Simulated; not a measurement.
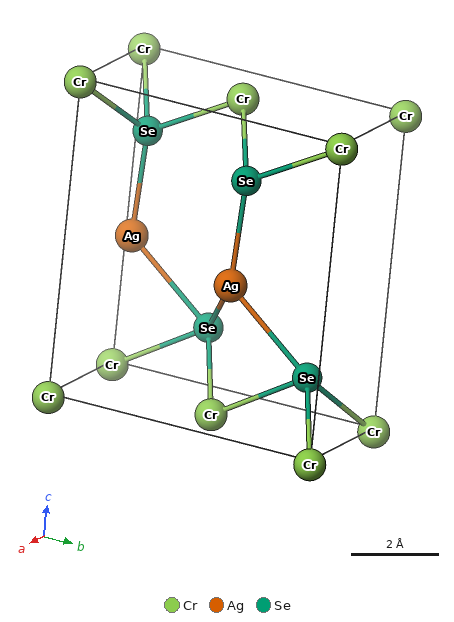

The input geometry (ball-and-stick view of the reduced cell, seen slightly off an axis).

## CrAgSe$_{2}$: single-point calculation (part 1 of 2)

System: CrAgSe$_{2}$ (R3m, 8 atoms in the cell).
Method: DFT PBE+U, scalar-relativistic, plane waves, PAW, Ueff = 3.7 eV on Cr d, spin-polarised.

The structure derives from an entry of the Crystallography Open Database. Figures and captions count atoms from 1; the log counts them from 0 in places.

**The program's output**
```
Cr: projections on atomic orbitals take those of the free atom [Ne] 3s2 3p6 3d5 4s1, of charge +0.00 (hamiltonian.pseudopotentials.projection_atoms); the dataset's partial waves leave at most 7.0e-7 of an orbital's norm unspanned inside its sphere
Ag: projections on atomic orbitals take those of the free atom [Ar 3d10] 4s2 4p6 4d10 5s1, of charge +0.00 (hamiltonian.pseudopotentials.projection_atoms); the dataset's partial waves leave at most 1.2e-5 of an orbital's norm unspanned inside its sphere
Se: projections on atomic orbitals take those of the free atom [Ar] 3d10 4s2 4p4, of charge +0.00 (hamiltonian.pseudopotentials.projection_atoms); the dataset's partial waves leave at most 2.3e-6 of an orbital's norm unspanned inside its sphere
Engine: dft, x86_64-unknown-linux-gnu
Pseudopotentials: kind: paw
Pseudopotential: Cr, paw, valence charge 14, recommended cutoff 420 eV (normal), Cr.paw
Pseudopotential: Ag, paw, valence charge 19, recommended cutoff 420 eV (normal), Ag.paw
Pseudopotential: Se, paw, valence charge 16, recommended cutoff 420 eV (normal), Se.paw
Functional definition: PBE
  parameter kappa = 0.804
  parameter beta = 0.06672455060314922
  exchange = pbe_x(kappa = kappa, mu = beta*pi^2/3)
  correlation = pbe_c(beta = beta)
Crystal: 8 atoms, lattice volume = 178.878 Å³
Basis set: ecut = 420 eV, 3483 PW (Γ), exchange–correlation on 100×100×90 points (8 copies of the dense FFT grid, shifted against one another)
Bands: 82, of which v1, the nominal top of the filled ones, is band 65 counted from 1 (64 counted from 0)
Symmetry: 4 space group operations
Space group: R3m (ITA 160), of the structure as read, at distance tolerance 5.6e-5 Å
Magnetic group: BNS 160.65 (UNI 1295), of the structure as read, at distance tolerance 5.6e-5 Å
k-points: 14 of 32 (time reversal used)
Non-local potential: Cr, projectors of the file, l = 0: 3, l = 1: 2, l = 2: 3, l = 3: 1
Non-local potential: Ag, projectors of the file, l = 0: 3, l = 1: 2, l = 2: 2, l = 3: 1
Non-local potential: Se, projectors of the file, l = 0: 2, l = 1: 2, l = 2: 3, l = 3: 1
PAW form: soft (Blöchl's): semilocal exchange-correlation on the pseudo side does not see the compensation charge
PAW one-centre angular grid: Cr, 590 points (default); XC on 64 Gauss nodes
PAW one-centre angular grid: Ag, 590 points (default); XC on 64 Gauss nodes
PAW one-centre angular grid: Se, 590 points (default); XC on 64 Gauss nodes
Initial density: superposition of atomic densities (chi_scale 0.1, normalization cell, long waves kept (reshape's long-wave potential 0.11 eV rms))
Starting moments: Σ|m| = 6 μB on 2 of 8 sites
Initial wavefunctions: pseudopotential atomic-orbital guess
Functional: x = pbe(κ = 0.804, μ = 0.2195149727645171), c = pbe(β = 0.06672455060314922)
SCF iter   1: F=—  HF=-43812.198250 eV  |F-HF|=—  |Δ(HF+E_count)|=         —  Δρ=6.28e-2 (↑6.28e-2 ↓2.20e-2)  dr2=2.21e1  dr2_m=1.33e0  M=6.751 μB ∫|m|=8.876 μB  β_m=1.00  ethr=3.10e-3  ⟨swp⟩=5.6  Hψ=7585  notcnv=0  defer=1
preconditioner: auto → Resta (q_TF=auto, 2.587 Å⁻¹)  ε∞=7.3  [insulator: Δε(μ)=0.112 eV  Ē_g=8.430 eV  σ=0.050 eV  W_gap=0.52  n_scr=50 (ndim 8)  ℏωp=21.1 eV  f_vac=0.068  D(μ)=3.22/eV (n_scr^D=14)  ε∞_Penn≈7.3]
spin=Collinear: Resta preconditioning applied to the charge; magnetization (m = ρ↑ − ρ↓) channel mixes plain (no charge-response kernel on spin).
SCF iter   2: F=—  HF=-43810.940144 eV  |F-HF|=—  |Δ(HF+E_count)|=    1.26e0  Δρ=2.50e-2 (↑2.50e-2 ↓1.12e-2)  dr2=1.78e0  dr2_m=2.27e-1  M=6.000 μB ∫|m|=8.919 μB  β_m=0.30  ethr=3.10e-3  ⟨swp⟩=2.9  Hψ=4256  notcnv=0  defer=259
preconditioner: auto → Kerker (q_TF=auto, 2.587 Å⁻¹)  [metal: Δε(μ)=0.014 eV  Ē_g=9.075 eV  σ=0.050 eV  W_gap=0.16  n_scr=50 (ndim 8)  ℏωp=21.1 eV  f_vac=0.067  D(μ)=1.57/eV (n_scr^D=6)]
spin=Collinear: Kerker preconditioning applied to the charge; magnetization (m = ρ↑ − ρ↓) channel mixes plain (no charge-response kernel on spin).
SCF iter   3: F=—  HF=-43811.326504 eV  |F-HF|=—  |Δ(HF+E_count)|=   3.86e-1  Δρ=1.34e-2 (↑1.34e-2 ↓8.84e-3)  dr2=1.15e0  dr2_m=5.94e-2  M=6.000 μB ∫|m|=9.117 μB  β_m=1.00  ethr=1.37e-3  ⟨swp⟩=2.2  Hψ=2508  notcnv=0  defer=263
SCF iter   4: F=—  HF=-43811.500173 eV  |F-HF|=—  |Δ(HF+E_count)|=   1.74e-1  Δρ=7.67e-3 (↑7.67e-3 ↓2.65e-3)  dr2=2.14e-1  dr2_m=1.92e-2  M=6.001 μB ∫|m|=9.384 μB  β_m=1.00  ethr=8.85e-4  ⟨swp⟩=3.0  Hψ=3595  notcnv=0  defer=276
SCF iter   5: F=—  HF=-43811.562133 eV  |F-HF|=—  |Δ(HF+E_count)|=   6.20e-2  Δρ=6.49e-3 (↑6.49e-3 ↓1.66e-3)  dr2=1.37e-1  dr2_m=1.70e-2  M=6.000 μB ∫|m|=9.152 μB  β_m=0.30  ethr=1.65e-4  ⟨swp⟩=2.4  Hψ=3598  notcnv=0  defer=271
SCF iter   6: F=—  HF=-43811.628455 eV  |F-HF|=—  |Δ(HF+E_count)|=   6.63e-2  Δρ=1.71e-3 (↑1.71e-3 ↓1.47e-3)  dr2=8.44e-3  dr2_m=2.20e-3  M=6.000 μB ∫|m|=9.216 μB  β_m=0.30  ethr=1.05e-4  ⟨swp⟩=2.2  Hψ=3006  notcnv=0  defer=271
SCF iter   7: F=—  HF=-43811.667227 eV  |F-HF|=—  |Δ(HF+E_count)|=   3.88e-2  Δρ=1.26e-3 (↑9.51e-4 ↓1.26e-3)  dr2=5.78e-3  dr2_m=1.01e-3  M=6.000 μB ∫|m|=9.206 μB  β_m=0.30  ethr=6.49e-6  ⟨swp⟩=2.0  Hψ=3663  notcnv=0  defer=271
Mixer restart at iter 7: flushing history
spin-set hold released at iteration 7 (site moments contracting): the magnetisation degrees of freedom join the quasi-Newton model from the next iteration; the mixer history was flushed
SCF iter   8: F=—  HF=-43811.685459 eV  |F-HF|=—  |Δ(HF+E_count)|=   1.82e-2  Δρ=9.90e-4 (↑9.39e-4 ↓9.90e-4)  dr2=2.69e-3  dr2_m=1.08e-3  M=6.000 μB ∫|m|=9.174 μB  β_m=0.65  ethr=4.44e-6  ⟨swp⟩=2.0  Hψ=2444  notcnv=0  defer=271
SCF iter   9: F=—  HF=-43811.711484 eV  |F-HF|=—  |Δ(HF+E_count)|=   2.60e-2  Δρ=1.01e-3 (↑1.01e-3 ↓3.75e-4)  dr2=2.16e-3  dr2_m=6.82e-4  M=6.000 μB ∫|m|=9.060 μB  β_m=0.82  ethr=2.07e-6  ⟨swp⟩=2.3  Hψ=4014  notcnv=0  defer=271
SCF iter  10: F=—  HF=-43811.713073 eV  |F-HF|=—  |Δ(HF+E_count)|=   1.59e-3  Δρ=3.23e-4 (↑2.89e-4 ↓3.23e-4)  dr2=4.77e-4  dr2_m=2.88e-5  M=6.000 μB ∫|m|=9.011 μB  β_m=0.76  ethr=1.66e-6  ⟨swp⟩=2.0  Hψ=3454  notcnv=0  defer=271
SCF iter  11: F=—  HF=-43811.713123 eV  |F-HF|=—  |Δ(HF+E_count)|=   5.07e-5  Δρ=1.74e-4 (↑1.74e-4 ↓1.39e-4)  dr2=8.57e-5  dr2_m=3.23e-5  M=6.000 μB ∫|m|=8.995 μB  β_m=0.88  ethr=3.67e-7  ⟨swp⟩=2.0  Hψ=3757  notcnv=0  defer=271
SCF iter  12: F=—  HF=-43811.713234 eV  |F-HF|=—  |Δ(HF+E_count)|=   1.11e-4  Δρ=1.81e-4 (↑1.81e-4 ↓7.74e-5)  dr2=1.89e-4  dr2_m=5.27e-6  M=6.000 μB ∫|m|=8.987 μB  β_m=0.79  ethr=6.60e-8  ⟨swp⟩=2.0  Hψ=3945  notcnv=0  defer=271
SCF iter  13: F=—  HF=-43811.713221 eV  |F-HF|=—  |Δ(HF+E_count)|=   1.38e-5  Δρ=7.03e-5 (↑7.03e-5 ↓2.36e-5)  dr2=2.43e-5  dr2_m=2.05e-6  M=6.000 μB ∫|m|=8.981 μB  β_m=0.85  ethr=6.60e-8  ⟨swp⟩=2.0  Hψ=3011  notcnv=0  defer=271
SCF iter  14: F=—  HF=-43811.713223 eV  |F-HF|=—  |Δ(HF+E_count)|=   2.79e-6  Δρ=2.20e-5 (↑2.20e-5 ↓1.84e-5)  dr2=1.13e-5  dr2_m=3.76e-8  M=6.000 μB ∫|m|=8.980 μB  β_m=0.86  ethr=1.87e-8  ⟨swp⟩=2.0  Hψ=3263  notcnv=0  defer=271
SCF iter  15: F=—  HF=-43811.713225 eV  |F-HF|=—  |Δ(HF+E_count)|=   1.41e-6  Δρ=3.33e-5 (↑3.33e-5 ↓1.24e-5)  dr2=7.24e-6  dr2_m=2.65e-7  M=6.000 μB ∫|m|=8.980 μB  β_m=0.72  ethr=8.69e-9  ⟨swp⟩=2.2  Hψ=3289  notcnv=0  defer=271
SCF iter  16: F=—  HF=-43811.713224 eV  |F-HF|=—  |Δ(HF+E_count)|=   4.68e-7  Δρ=1.67e-5 (↑1.67e-5 ↓3.92e-6)  dr2=1.17e-6  dr2_m=8.54e-8  M=6.000 μB ∫|m|=8.979 μB  β_m=0.86  ethr=5.57e-9  ⟨swp⟩=2.2  Hψ=2755  notcnv=0  defer=271
SCF iter  17: F=-43811.713224 eV  HF=-43811.713224 eV  |F-HF|=6.71e-9  |Δ(HF+E_count)|=   6.86e-8  Δρ=1.67e-6 (↑1.67e-6 ↓8.74e-7)  dr2=1.80e-8  dr2_m=1.26e-9  M=6.000 μB ∫|m|=8.979 μB  ethr=7.69e-11  ⟨swp⟩=9.2  Hψ=10093  notcnv=0
SCF 1 converged in 17 iterations: F = -43811.713224 eV  dr2 = 1.80e-8
  greatest PAW one-centre occupation: 1.000 electrons in one spin orbital (limit 2), on the Ag atom at site 5 (counted from 0), in its partial waves of l = 0
```

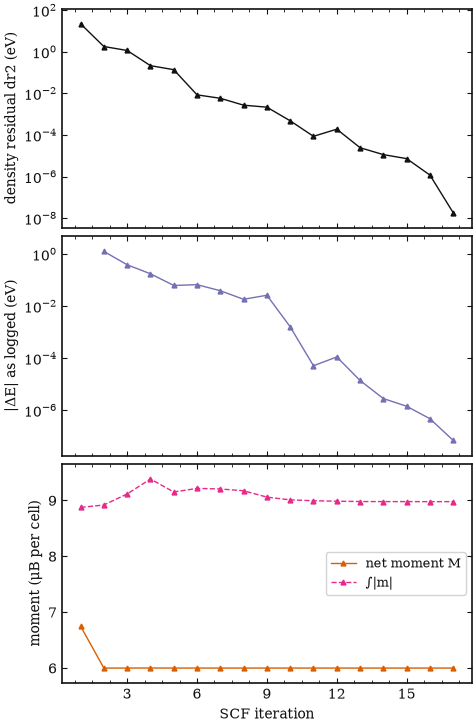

Convergence of the self-consistent field: density residual dr2, size of the energy change and magnetic moment against the SCF iteration. The residual comes down, with one marked jump up, by a factor of about 2, at step 12. The net moment goes from 6.8 to 6.0 μB per cell.

```
SCF converged after 17 iterations
Magnetization: 6.0000 μB (68.0000 up, 62.0000 down)
Absolute magnetization: 8.9181 μB (∫|ρ↑−ρ↓|, with the PAW one-centre terms)
Spin contamination: 0.8613 ħ² per cell (⟨S²⟩ above its minimum at these occupations)
Per-site moments (μB) at R_I (Å): [(3.3374730128028345, 1.0632878002541277), (-0.05361912402754402, 1.0510800947701655), (-0.26057215927650046, 1.0510800947701655), (-0.22024192324327788, 1.0916057724758013), (3.3374730128028354, 1.063287800254127), (-0.05361912402754427, 1.0510800947701655), (-0.2605721592765003, 1.0510800947701655), (-0.2202419232432778, 1.0916057724758013)]
Free energy (F): -43811.713224 eV
Harris-Foulkes:  -43811.713224 eV  (|F-HF|=6.71e-9)
Internal energy: -43811.711381 eV  (E = F + TS)
E sigma→0 (E₀):  -43811.712303 eV
Entropy (-TS):   -0.001844 eV (-0.230 meV/atom)
Fermi energy:    9.732555 eV
--- Per-component energies (eV) ---
  E_band       = -2709.676896
  E_kinetic    = 2209.775855
  E_local      = -19133.016247  (includes V_loc(G=0)·N_el)
  E_nonlocal   = -2052.028179
  E_hartree    = 8963.892932
  E_xc         = -1060.275647
  E_vxc        = -1211.044740  (∫ρ·V_xc dr)
  E_hubbard    = 3.463126  (on-site DFT+U / exact-exchange correction)
  E_vhub       = -10.498690  (the Hubbard potential's part of the band-sum identity)
  E_paw        = -17849.995926  (= ΣΔE_a)
  E_vpaw       = -440.640648  (= ΣTr[D̂ρ^β])
  E_aug_tail   = -0.001026  (compensation charges beyond the density's cutoff)
  E_ewald      = -14893.526268
  E_smearing   = -0.001844  (= −TS)
  E_closure    = -0.000000  (closes the sum)
  Σ components = -43811.713224   (vs F -43811.713224, Δ=0.00e0)
--- Forces (eV/Å), atoms counted from 1 ---
  atom   1  Cr    -0.00000000    -0.00756335     0.00009612
  atom   2  Ag     0.00000000    -0.00466385     0.00322478
  atom   3  Se     0.00000000     0.02359315    -0.03601729
  atom   4  Se     0.00000000    -0.01136560     0.03273160
  atom   5  Cr    -0.00000000    -0.00756335     0.00009612
  atom   6  Ag     0.00000000    -0.00466385     0.00322478
  atom   7  Se     0.00000000     0.02359315    -0.03601729
  atom   8  Se     0.00000000    -0.01136560     0.03273160
  max |Σ_I F_I| component: 7.04e-5 eV/Å
--- Stress (GPa, compression-positive) ---
        0.172556       0.000000       0.000000
        0.000000      -0.019677      -0.122900
        0.000000      -0.122903       0.032969
  P = ⅓ Tr σ = 0.0619 GPa (0.619 kbar)
--- Band table (eV; the first three rows and the last of 28) ---
  k-point 0 ↑: bands = ["-81.4059", "-81.4057", "-63.2493", "-63.2490", "-44.9527", "-44.9525", "-44.8946", "-44.8918", "-44.8910", "-44.8902", "-37.7223", "-37.7223", "-37.7191", "-37.7186", "-37.7183", "-37.7183", "-37.7130", "-37.7123", "-37.7123", "-37.7122", "-37.5475", "-37.5471", "-37.5391", "-37.5390", "-37.5353", "-37.5351", "-37.5056", "-37.5056", "-37.5054", "-37.5047", "-34.6124", "-34.6110", "-34.6030", "-34.6001", "-34.5979", "-34.5938", "-3.8981", "-2.8416", "-2.6970", "-2.6068", "3.8462", "3.9276", "4.8473", "5.1843", "5.4324", "5.5255", "5.6157", "5.6188", "5.8768", "5.8780", "5.9900", "6.2116", "6.2126", "6.2901", "6.3581", "6.4527", "6.4861", "6.9587", "6.9899", "7.0048", "7.1106", "7.1424", "7.6176", "7.8518", "8.3597", "9.1328", "9.7615", "9.7635", "10.1242", "10.9359", "11.1485", "11.3238", "11.3367", "13.9029", "14.4036", "14.4479", "14.7389", "15.8198", "16.5328", "16.8793", "16.8811", "17.4152"]
```

Cost: the PBE+U single point behind this (8 atoms in its input) needed 5 s on 8 threads of Intel Xeon 6975P-C (Granite Rapids), with a peak memory of 1.2 GiB. The command was `dft run input.yaml --threads 8 --pin off --max-ram 22528MiB --backend cpu --events-out ev --progress --plain --runs-dir out`. The host was shared, and the program was a development build.
